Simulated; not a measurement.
**Run report: NbN, geometry relaxation (part 1 of 3)**

System: NbN (P6₃/mmc, 8 atoms in the cell).
Method: DFT PBE, scalar-relativistic, plane waves, PAW, no spin polarisation.

The structure derives from a Materials Project entry.

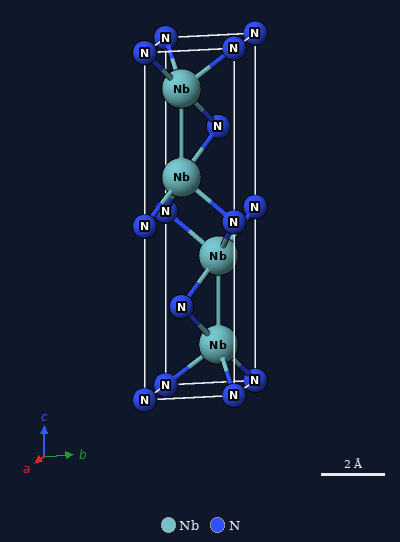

*The structure as given in the input (ball-and-stick view of the cell of the calculation, seen slightly off an axis).*

### Input
```yaml
crystal:
  lattice:
    - [2.9906371483, 0.0, 0.0]
    - [-1.4953185742, 2.589967744, 0.0]
    - [0.0, 0.0, 11.260312361]
  atoms:
    - { symbol: Nb, position: [0.6666666667, 0.3333333333, 0.8779331823] }
    - { symbol: Nb, position: [0.3333333333, 0.6666666667, 0.1220668177] }
    - { symbol: Nb, position: [0.3333333333, 0.6666666667, 0.3779331823] }
    - { symbol: Nb, position: [0.6666666667, 0.3333333333, 0.6220668177] }
    - { symbol: "N", position: [0.0, 0.0, 0.0] }
    - { symbol: "N", position: [0.0, 0.0, 0.5] }
    - { symbol: "N", position: [0.6666666667, 0.3333333333, 0.25] }
    - { symbol: "N", position: [0.3333333333, 0.6666666667, 0.75] }
basis:
  ecutwfc: 420
kpoints:
  mp_grid: { grid: [15, 15, 4] }
hamiltonian:
  xc: pbe
scf:
  occupations: { method: fermi_dirac, width: 0.15 }
output:
  forces: true
  stress: true
  eigenvalues: true
relax:
  adjacent_minimum: "off"
  f_tol: 0.001
  max_steps: 60
  cell: { stress_tol: 0.01 }
```

Run on 2 threads of Arm Neoverse N1, 54 GiB of memory available, shared host.

Run as:
```bash
dft run input.yaml --threads 2 --pin off --max-ram 5120MiB --backend cpu --events-out ev --progress --plain --runs-dir out
```

### The program's output
```
band count auto-derived: 45 (N_el = 72.0; filled up to band 36; 44 by the electrons, moments and atoms)
Engine: dft, aarch64-unknown-linux-gnu
Pseudopotentials: kind: paw
Pseudopotential: Nb, paw, valence charge 13, recommended cutoff 420 eV (normal), Nb.paw
Pseudopotential: N, paw, valence charge 5, recommended cutoff 420 eV (normal), N.paw
Functional definition: PBE
  parameter kappa = 0.804
  parameter beta = 0.06672455060314922
  exchange = pbe_x(kappa = kappa, mu = beta*pi^2/3)
  correlation = pbe_c(beta = beta)
Crystal: 8 atoms, lattice volume = 87.218 Å³
Basis set: ecut = 420 eV, 1657 PW (Γ), exchange–correlation on 40×40×160 points (8 copies of the dense FFT grid, shifted against one another)
Bands: 45, of which v1, the nominal top of the filled ones, is band 36 counted from 1 (35 counted from 0)
Symmetry: 24 space group operations
Space group: P63/mmc (ITA 194), of the structure as read, at distance tolerance 4.4e-5 Å
k-points: 81 of 900
Non-local potential: Nb, projectors of the file, l = 0: 3, l = 1: 2, l = 2: 2, l = 3: 1
Non-local potential: N, projectors of the file, l = 0: 2, l = 1: 2, l = 2: 1
PAW form: soft (Blöchl's): semilocal exchange-correlation on the pseudo side does not see the compensation charge
PAW one-centre angular grid: Nb, 590 points (default); XC on 64 Gauss nodes
PAW one-centre angular grid: N, 110 points (default); XC on 64 Gauss nodes
Initial density: superposition of atomic densities (neutral atoms: chi_scale 0, normalization atom), corrected by the library's trained network
Initial wavefunctions: pseudopotential atomic-orbital guess
Functional: x = pbe(κ = 0.804, μ = 0.2195149727645171), c = pbe(β = 0.06672455060314922)
SCF iter   1: F=—  HF=-19752.913773 eV  |F-HF|=—  |Δ(HF+E_count)|=         —  Δρ=7.41e-3  dr2=5.30e-2  ethr=1.77e-3  ⟨swp⟩=5.2  Hψ=13884  notcnv=0
preconditioner: auto → Kerker (q_TF=auto, 2.642 Å⁻¹)  [metal: Δε(μ)=0.005 eV  Ē_g=8.725 eV  σ=0.150 eV  W_gap=0.01  n_scr=26 (ndim 8)  ℏωp=25.1 eV  f_vac=0.000  D(μ)=4.44/eV (n_scr^D=52)]
SCF iter   2: F=—  HF=-19752.905985 eV  |F-HF|=—  |Δ(HF+E_count)|=   7.79e-3  Δρ=3.47e-3  dr2=1.15e-2  ethr=7.36e-5  ⟨swp⟩=1.1  Hψ=4301  notcnv=0
SCF iter   3: F=—  HF=-19752.904783 eV  |F-HF|=—  |Δ(HF+E_count)|=   1.20e-3  Δρ=8.81e-4  dr2=8.62e-4  ethr=1.60e-5  ⟨swp⟩=2.0  Hψ=4576  notcnv=0
SCF iter   4: F=—  HF=-19752.904691 eV  |F-HF|=—  |Δ(HF+E_count)|=   9.19e-5  Δρ=1.89e-4  dr2=5.05e-5  ethr=1.20e-6  ⟨swp⟩=2.1  Hψ=4670  notcnv=0
SCF iter   5: F=—  HF=-19752.904742 eV  |F-HF|=—  |Δ(HF+E_count)|=   5.06e-5  Δρ=6.59e-5  dr2=5.68e-6  ethr=7.02e-8  ⟨swp⟩=2.0  Hψ=5302  notcnv=0
SCF iter   6: F=—  HF=-19752.904741 eV  |F-HF|=—  |Δ(HF+E_count)|=   6.54e-7  Δρ=1.50e-5  dr2=3.86e-7  ethr=7.89e-9  ⟨swp⟩=2.1  Hψ=5098  notcnv=0
SCF iter   7: F=-19752.904741 eV  HF=-19752.904741 eV  |F-HF|=1.35e-8  |Δ(HF+E_count)|=   2.22e-8  Δρ=3.65e-6  dr2=2.46e-8  ethr=1.39e-10  ⟨swp⟩=5.5  Hψ=13200  notcnv=0
SCF 1 converged in 7 iterations: F = -19752.904741 eV  dr2 = 2.46e-8
  greatest PAW one-centre occupation: 0.998 electrons in one spin orbital (limit 2), on the Nb atom at site 3 (counted from 0), in its partial waves of l = 0
relax step   1: F+E_penalty+E_count = -19752.90474093 eV  Δ(F+E_penalty+E_count) = +0.000e0 eV  max|allowed force component| = 8.461e-3 eV/Å  Δτ_max = 0.0000 Å  P = +0.309 GPa  Ω = 87.218 Å³  (7 SCF iters, dr2 threshold 1.00e-7 eV, accepted)
Crystal: 8 atoms, lattice volume = 87.565 Å³
Initial density: handed on by an earlier stage of this run
Initial wavefunctions: those handed on with the density
iter 1 solved again at ethr=5.75e-6 eV; its pass at ethr=3.10e-3 eV (dr2=4.14e-3 eV) is discarded
SCF iter   1: F=—  HF=-19752.910803 eV  |F-HF|=—  |Δ(HF+E_count)|=         —  Δρ=2.13e-3  dr2=4.26e-3  ethr=5.75e-6  ⟨swp⟩=2.1  Hψ=20168  notcnv=0
preconditioner: auto → Kerker (q_TF=auto, 2.641 Å⁻¹)  [metal: Δε(μ)=0.004 eV  Ē_g=8.711 eV  σ=0.150 eV  W_gap=0.01  n_scr=26 (ndim 8)  ℏωp=25.1 eV  f_vac=0.000  D(μ)=4.71/eV (n_scr^D=52)]
SCF iter   2: F=—  HF=-19752.909917 eV  |F-HF|=—  |Δ(HF+E_count)|=   8.86e-4  Δρ=1.25e-3  dr2=1.69e-3  ethr=5.75e-6  ⟨swp⟩=1.0  Hψ=3652  notcnv=0
SCF iter   3: F=—  HF=-19752.909384 eV  |F-HF|=—  |Δ(HF+E_count)|=   5.33e-4  Δρ=2.25e-4  dr2=4.15e-5  ethr=2.34e-6  ⟨swp⟩=2.9  Hψ=6570  notcnv=0
SCF iter   4: F=—  HF=-19752.909440 eV  |F-HF|=—  |Δ(HF+E_count)|=   5.57e-5  Δρ=5.82e-5  dr2=5.74e-6  ethr=5.77e-8  ⟨swp⟩=2.8  Hψ=5663  notcnv=0
iter 5 did not close the SCF: its close was put off for the readings that it lacked (scf_convergence_deferred on its scf_iter line)
SCF iter   5: F=-19752.909439 eV  HF=-19752.909439 eV  |F-HF|=4.77e-7  |Δ(HF+E_count)|=   4.38e-7  Δρ=1.38e-5  dr2=6.33e-7  ethr=7.97e-9  ⟨swp⟩=2.2  Hψ=4700  notcnv=0
SCF iter   6: F=-19752.909439 eV  HF=-19752.909439 eV  |F-HF|=4.82e-8  |Δ(HF+E_count)|=   1.00e-7  Δρ=4.59e-6  dr2=6.15e-8  ethr=8.79e-10  ⟨swp⟩=3.0  Hψ=12682  notcnv=0
SCF 2 converged in 6 iterations: F = -19752.909439 eV  dr2 = 6.15e-8
  greatest PAW one-centre occupation: 0.998 electrons in one spin orbital (limit 2), on the Nb atom at site 1 (counted from 0), in its partial waves of l = 0
relax step   2: F+E_penalty+E_count = -19752.90943906 eV  Δ(F+E_penalty+E_count) = -4.698e-3 eV  max|allowed force component| = 1.339e-1 eV/Å  Δτ_max = 0.0015 Å  P = -0.484 GPa  Ω = 87.565 Å³  energy of the carried Pulay correction = -8.691e-4 eV  (6 SCF iters, dr2 threshold 8.00e-7 eV, accepted)
Crystal: 8 atoms, lattice volume = 87.440 Å³
iter 1 solved again at ethr=2.45e-6 eV; its pass at ethr=3.10e-3 eV (dr2=1.76e-3 eV) is discarded
SCF iter   1: F=—  HF=-19752.911298 eV  |F-HF|=—  |Δ(HF+E_count)|=         —  Δρ=9.81e-4  dr2=1.37e-3  ethr=2.45e-6  ⟨swp⟩=1.6  Hψ=13427  notcnv=0
preconditioner: auto → Kerker (q_TF=auto, 2.641 Å⁻¹)  [metal: Δε(μ)=0.008 eV  Ē_g=8.722 eV  σ=0.150 eV  W_gap=0.01  n_scr=26 (ndim 8)  ℏωp=25.1 eV  f_vac=0.000  D(μ)=4.72/eV (n_scr^D=52)]
SCF iter   2: F=—  HF=-19752.911143 eV  |F-HF|=—  |Δ(HF+E_count)|=   1.55e-4  Δρ=4.05e-4  dr2=3.48e-4  ethr=1.90e-6  ⟨swp⟩=1.6  Hψ=3813  notcnv=0
SCF iter   3: F=—  HF=-19752.911159 eV  |F-HF|=—  |Δ(HF+E_count)|=   1.56e-5  Δρ=1.11e-4  dr2=4.93e-5  ethr=4.83e-7  ⟨swp⟩=2.0  Hψ=4327  notcnv=0
SCF iter   4: F=—  HF=-19752.911147 eV  |F-HF|=—  |Δ(HF+E_count)|=   1.13e-5  Δρ=4.09e-5  dr2=1.44e-6  ethr=6.84e-8  ⟨swp⟩=2.0  Hψ=4822  notcnv=0
iter 5 did not close the SCF: its close was put off for the readings that it lacked (scf_convergence_deferred on its scf_iter line)
SCF iter   5: F=-19752.911147 eV  HF=-19752.911147 eV  |F-HF|=5.39e-8  |Δ(HF+E_count)|=   2.69e-7  Δρ=9.02e-6  dr2=9.45e-8  ethr=2.00e-9  ⟨swp⟩=2.0  Hψ=5411  notcnv=0
SCF iter   6: F=-19752.911147 eV  HF=-19752.911147 eV  |F-HF|=3.64e-11  |Δ(HF+E_count)|=   1.47e-9  Δρ=2.47e-6  dr2=4.35e-9  ethr=1.31e-10  ⟨swp⟩=2.3  Hψ=10229  notcnv=0
SCF 3 converged in 6 iterations: F = -19752.911147 eV  dr2 = 4.35e-9
relax step   3: F+E_penalty+E_count = -19752.91114694 eV  Δ(F+E_penalty+E_count) = -1.708e-3 eV  max|allowed force component| = 1.252e-2 eV/Å  Δτ_max = 0.0041 Å  P = -0.069 GPa  Ω = 87.440 Å³  energy of the carried Pulay correction = -5.565e-4 eV  (6 SCF iters, dr2 threshold 8.00e-7 eV, accepted)
Crystal: 8 atoms, lattice volume = 87.423 Å³
iter 1 solved again at ethr=5.47e-8 eV; its pass at ethr=3.10e-3 eV (dr2=3.94e-5 eV) is discarded
SCF iter   1: F=—  HF=-19752.911156 eV  |F-HF|=—  |Δ(HF+E_count)|=         —  Δρ=1.54e-4  dr2=3.36e-5  ethr=5.47e-8  ⟨swp⟩=2.1  Hψ=16307  notcnv=0
preconditioner: auto → Kerker (q_TF=auto, 2.641 Å⁻¹)  [metal: Δε(μ)=0.010 eV  Ē_g=8.722 eV  σ=0.150 eV  W_gap=0.02  n_scr=26 (ndim 8)  ℏωp=25.1 eV  f_vac=0.000  D(μ)=4.72/eV (n_scr^D=52)]
SCF iter   2: F=—  HF=-19752.911222 eV  |F-HF|=—  |Δ(HF+E_count)|=   6.59e-5  Δρ=6.81e-5  dr2=8.81e-6  ethr=4.67e-8  ⟨swp⟩=2.0  Hψ=4113  notcnv=0
SCF iter   3: F=—  HF=-19752.911217 eV  |F-HF|=—  |Δ(HF+E_count)|=   4.89e-6  Δρ=2.21e-5  dr2=1.70e-6  ethr=1.22e-8  ⟨swp⟩=2.0  Hψ=4420  notcnv=0
SCF iter   4: F=—  HF=-19752.911216 eV  |F-HF|=—  |Δ(HF+E_count)|=   3.95e-7  Δρ=9.18e-6  dr2=7.13e-8  ethr=2.36e-9  ⟨swp⟩=2.0  Hψ=4794  notcnv=0
iter 5 did not close the SCF: its close was put off for the readings that it lacked (scf_convergence_deferred on its scf_iter line)
SCF iter   5: F=-19752.911216 eV  HF=-19752.911216 eV  |F-HF|=3.12e-9  |Δ(HF+E_count)|=   1.75e-8  Δρ=1.86e-6  dr2=4.89e-9  ethr=9.90e-11  ⟨swp⟩=2.0  Hψ=5346  notcnv=0
SCF iter   6: F=-19752.911216 eV  HF=-19752.911216 eV  |F-HF|=3.24e-10  |Δ(HF+E_count)|=  1.71e-10  Δρ=7.07e-7  dr2=5.02e-10  ethr=6.80e-12  ⟨swp⟩=2.0  Hψ=11069  notcnv=0
SCF 4 converged in 6 iterations: F = -19752.911216 eV  dr2 = 5.02e-10
relax step   4: F+E_penalty+E_count = -19752.91121639 eV  Δ(F+E_penalty+E_count) = -6.945e-5 eV  max|allowed force component| = 2.738e-4 eV/Å  Δτ_max = 0.0006 Å  P = +0.003 GPa  Ω = 87.423 Å³  energy of the carried Pulay correction = -5.131e-4 eV  (6 SCF iters, dr2 threshold 2.31e-8 eV, accepted)
Basis set: ecut = 420 eV, 1657 PW (Γ), exchange–correlation on 48×48×150 points (8 copies of the dense FFT grid, shifted against one another)
Initial wavefunctions: pseudopotential atomic-orbital guess (no wavefunctions were taken with the density)
iter 1 solved again at ethr=3.80e-8 eV; its pass at ethr=3.10e-3 eV (dr2=2.74e-5 eV) is discarded
SCF iter   1: F=—  HF=-19752.912148 eV  |F-HF|=—  |Δ(HF+E_count)|=         —  Δρ=7.53e-5  dr2=4.86e-7  ethr=3.80e-8  ⟨swp⟩=3.6  Hψ=24340  notcnv=0
preconditioner: auto → Kerker (q_TF=auto, 2.641 Å⁻¹)  [metal: Δε(μ)=0.010 eV  Ē_g=8.721 eV  σ=0.150 eV  W_gap=0.02  n_scr=26 (ndim 8)  ℏωp=25.1 eV  f_vac=0.000  D(μ)=4.72/eV (n_scr^D=52)]
SCF iter   2: F=—  HF=-19752.912153 eV  |F-HF|=—  |Δ(HF+E_count)|=   4.62e-6  Δρ=4.00e-5  dr2=1.30e-7  ethr=6.74e-10  ⟨swp⟩=2.6  Hψ=5899  notcnv=0
SCF iter   3: F=—  HF=-19752.912154 eV  |F-HF|=—  |Δ(HF+E_count)|=   8.54e-7  Δρ=2.08e-6  dr2=6.62e-10  ethr=1.81e-10  ⟨swp⟩=2.0  Hψ=5302  notcnv=0
SCF iter   4: F=—  HF=-19752.912154 eV  |F-HF|=—  |Δ(HF+E_count)|=   2.35e-9  Δρ=4.33e-7  dr2=8.63e-11  ethr=1.00e-12  ⟨swp⟩=2.1  Hψ=6367  notcnv=0
SCF iter   5: F=—  HF=-19752.912154 eV  |F-HF|=—  |Δ(HF+E_count)|=  4.37e-11  Δρ=7.10e-8  dr2=5.14e-12  ethr=1.00e-12  ⟨swp⟩=1.0  Hψ=3645  notcnv=0
iter 6 did not close the SCF: its close was put off for the readings that it lacked (scf_convergence_deferred on its scf_iter line)
SCF iter   6: F=-19752.912154 eV  HF=-19752.912154 eV  |F-HF|=7.28e-12  |Δ(HF+E_count)|=  1.09e-11  Δρ=2.60e-8  dr2=6.66e-13  ethr=1.00e-12  ⟨swp⟩=1.0  Hψ=3645  notcnv=0
iter 7 did not close the SCF: its close was put off for the readings that it lacked (scf_convergence_deferred on its scf_iter line)
SCF iter   7: F=-19752.912154 eV  HF=-19752.912154 eV  |F-HF|=7.28e-12  |Δ(HF+E_count)|=  1.09e-11  Δρ=9.18e-9  dr2=7.04e-14  ethr=1.00e-12  ⟨swp⟩=1.0  Hψ=3645  notcnv=0
iter 8 did not close the SCF: its close was put off for the readings that it lacked (scf_convergence_deferred on its scf_iter line)
SCF iter   8: F=-19752.912154 eV  HF=-19752.912154 eV  |F-HF|=7.28e-12  |Δ(HF+E_count)|=  7.28e-12  Δρ=3.22e-9  dr2=1.48e-14  ethr=1.00e-12  ⟨swp⟩=1.0  Hψ=3645  notcnv=0
iter 9 did not close the SCF: its close was put off for the readings that it lacked (scf_convergence_deferred on its scf_iter line)
SCF iter   9: F=-19752.912154 eV  HF=-19752.912154 eV  |F-HF|=0.00e0  |Δ(HF+E_count)|=  7.28e-12  Δρ=1.13e-9  dr2=1.14e-15  ethr=1.00e-12  ⟨swp⟩=1.0  Hψ=3645  notcnv=0
SCF iter  10: F=-19752.912154 eV  HF=-19752.912154 eV  |F-HF|=3.64e-12  |Δ(HF+E_count)|=    0.00e0  Δρ=5.01e-10  dr2=3.40e-16  ethr=1.00e-12  ⟨swp⟩=2.0  Hψ=8262  notcnv=0
SCF 5 converged in 10 iterations: F = -19752.912154 eV  dr2 = 3.40e-16
relax step   5: F+E_penalty+E_count = -19752.91215396 eV  Δ(F+E_penalty+E_count) = -9.376e-4 eV  max|allowed force component| = 2.725e-4 eV/Å  Δτ_max = 0.0000 Å  P = +0.021 GPa  Ω = 87.423 Å³  stress off target by 6.30e-2 GPa  SCF on the basis re-selected at this cell (its energy is not comparable with the rows above)  (10 SCF iters)
basis re-selected at this cell: Δ(F+E_penalty+E_count) = -9.376e-4 eV, ΔP = +0.018 GPa vs the last step (what re-selecting the basis moved, of the pressure what is left beyond the Pulay correction that the steps carried, after the strain that the cell walked since its last selection, with what the two solves' SCF thresholds leave and, on support functions, any second-order correction that the steps lacked; it is no measure of the basis error at this ecutwfc). The dense FFT grid was sized anew with the basis: this SCF ran on 24×24×75 points, the steps before it on 20×20×80, so part of this shift can come from that change (see relax.cell in the input reference). This SCF's stress stands 6.30e-2 GPa from its target on what of the cell is left free (relax.cell.stress_tol is 1.00e-2 GPa) and its largest allowed force component is 2.72e-4 eV/Å (relax.f_tol is 1.00e-3 eV/Å): not within both, so this SCF does not close the relaxation
Crystal: 8 atoms, lattice volume = 87.439 Å³
iter 1 solved again at ethr=3.49e-8 eV; its pass at ethr=3.10e-3 eV (dr2=2.52e-5 eV) is discarded
SCF iter   1: F=—  HF=-19752.912142 eV  |F-HF|=—  |Δ(HF+E_count)|=         —  Δρ=1.64e-4  dr2=3.02e-5  ethr=3.49e-8  ⟨swp⟩=3.1  Hψ=17303  notcnv=0
preconditioner: auto → Kerker (q_TF=auto, 2.641 Å⁻¹)  [metal: Δε(μ)=0.006 eV  Ē_g=8.726 eV  σ=0.150 eV  W_gap=0.01  n_scr=26 (ndim 8)  ℏωp=25.1 eV  f_vac=0.000  D(μ)=4.74/eV (n_scr^D=52)]
SCF iter   2: F=—  HF=-19752.912143 eV  |F-HF|=—  |Δ(HF+E_count)|=   8.69e-7  Δρ=9.41e-5  dr2=1.13e-5  ethr=3.49e-8  ⟨swp⟩=1.0  Hψ=3645  notcnv=0
SCF iter   3: F=—  HF=-19752.912136 eV  |F-HF|=—  |Δ(HF+E_count)|=   7.34e-6  Δρ=2.27e-5  dr2=1.21e-6  ethr=1.56e-8  ⟨swp⟩=2.9  Hψ=6305  notcnv=0
SCF iter   4: F=—  HF=-19752.912136 eV  |F-HF|=—  |Δ(HF+E_count)|=   3.83e-8  Δρ=8.44e-6  dr2=1.46e-7  ethr=1.69e-9  ⟨swp⟩=2.0  Hψ=4418  notcnv=0
SCF iter   5: F=—  HF=-19752.912136 eV  |F-HF|=—  |Δ(HF+E_count)|=   2.68e-8  Δρ=2.18e-6  dr2=1.29e-8  ethr=2.03e-10  ⟨swp⟩=2.1  Hψ=4724  notcnv=0
SCF iter   6: F=-19752.912136 eV  HF=-19752.912136 eV  |F-HF|=7.53e-10  |Δ(HF+E_count)|=   2.03e-9  Δρ=7.20e-7  dr2=1.01e-9  ethr=1.38e-11  ⟨swp⟩=4.1  Hψ=11167  notcnv=0
SCF 6 converged in 6 iterations: F = -19752.912136 eV  dr2 = 1.01e-9
relax step   6: F+E_penalty+E_count = -19752.91213583 eV  Δ(F+E_penalty+E_count) = +1.813e-5 eV  max|allowed force component| = 2.608e-4 eV/Å  Δτ_max = 0.0005 Å  P = -0.005 GPa  Ω = 87.439 Å³  energy of the carried Pulay correction = -4.805e-5 eV  (6 SCF iters, dr2 threshold 9.91e-9 eV, accepted)
iter 1 solved again at ethr=3.99e-8 eV; its pass at ethr=3.10e-3 eV (dr2=2.87e-5 eV) is discarded
SCF iter   1: F=—  HF=-19752.912206 eV  |F-HF|=—  |Δ(HF+E_count)|=         —  Δρ=5.11e-6  dr2=3.15e-9  ethr=3.99e-8  ⟨swp⟩=3.6  Hψ=24450  notcnv=0
eigensolver tolerance schedule: the retry pair's looser diagonalisation over-reported the residual by 9130.26 of it (diagonalisation noise at 0.13 of the residual, at the tolerance the schedule requests for it); recorded, not acted on — ethr = c·dr2/N_el stays at c = 1.0e-1
preconditioner: auto → Kerker (q_TF=auto, 2.641 Å⁻¹)  [metal: Δε(μ)=0.005 eV  Ē_g=8.726 eV  σ=0.150 eV  W_gap=0.01  n_scr=26 (ndim 8)  ℏωp=25.1 eV  f_vac=0.000  D(μ)=4.74/eV (n_scr^D=52)]
SCF iter   2: F=—  HF=-19752.912210 eV  |F-HF|=—  |Δ(HF+E_count)|=   4.01e-6  Δρ=2.73e-6  dr2=1.11e-9  ethr=4.37e-12  ⟨swp⟩=3.2  Hψ=8437  notcnv=0
SCF iter   3: F=—  HF=-19752.912210 eV  |F-HF|=—  |Δ(HF+E_count)|=   3.33e-9  Δρ=2.39e-7  dr2=8.29e-11  ethr=1.54e-12  ⟨swp⟩=2.0  Hψ=5329  notcnv=0
SCF iter   4: F=—  HF=-19752.912210 eV  |F-HF|=—  |Δ(HF+E_count)|=    0.00e0  Δρ=1.07e-7  dr2=1.99e-11  ethr=1.00e-12  ⟨swp⟩=1.0  Hψ=3645  notcnv=0
iter 5 did not close the SCF: its close was put off for the readings that it lacked (scf_convergence_deferred on its scf_iter line)
SCF iter   5: F=-19752.912210 eV  HF=-19752.912210 eV  |F-HF|=0.00e0  |Δ(HF+E_count)|=  7.28e-12  Δρ=2.61e-8  dr2=6.56e-13  ethr=1.00e-12  ⟨swp⟩=1.0  Hψ=3645  notcnv=0
iter 6 did not close the SCF: its close was put off for the readings that it lacked (scf_convergence_deferred on its scf_iter line)
SCF iter   6: F=-19752.912210 eV  HF=-19752.912210 eV  |F-HF|=0.00e0  |Δ(HF+E_count)|=    0.00e0  Δρ=1.02e-8  dr2=8.40e-14  ethr=1.00e-12  ⟨swp⟩=1.0  Hψ=3645  notcnv=0
iter 7 did not close the SCF: its close was put off for the readings that it lacked (scf_convergence_deferred on its scf_iter line)
SCF iter   7: F=-19752.912210 eV  HF=-19752.912210 eV  |F-HF|=3.64e-12  |Δ(HF+E_count)|=  3.64e-12  Δρ=3.43e-9  dr2=1.17e-14  ethr=1.00e-12  ⟨swp⟩=1.0  Hψ=3645  notcnv=0
iter 8 did not close the SCF: its close was put off for the readings that it lacked (scf_convergence_deferred on its scf_iter line)
SCF iter   8: F=-19752.912210 eV  HF=-19752.912210 eV  |F-HF|=0.00e0  |Δ(HF+E_count)|=  3.64e-12  Δρ=1.69e-9  dr2=2.95e-15  ethr=1.00e-12  ⟨swp⟩=1.0  Hψ=3645  notcnv=0
SCF iter   9: F=-19752.912210 eV  HF=-19752.912210 eV  |F-HF|=0.00e0  |Δ(HF+E_count)|=    0.00e0  Δρ=2.11e-10  dr2=2.05e-17  ethr=1.00e-12  ⟨swp⟩=2.0  Hψ=8546  notcnv=0
SCF 7 converged in 9 iterations: F = -19752.912210 eV  dr2 = 2.05e-17
```

Cost: the PBE cell relaxation behind this (8 atoms in its input) needed 2.9 min (wall time) on 2 threads of Arm Neoverse N1. The machine was shared, and the program was a development build.
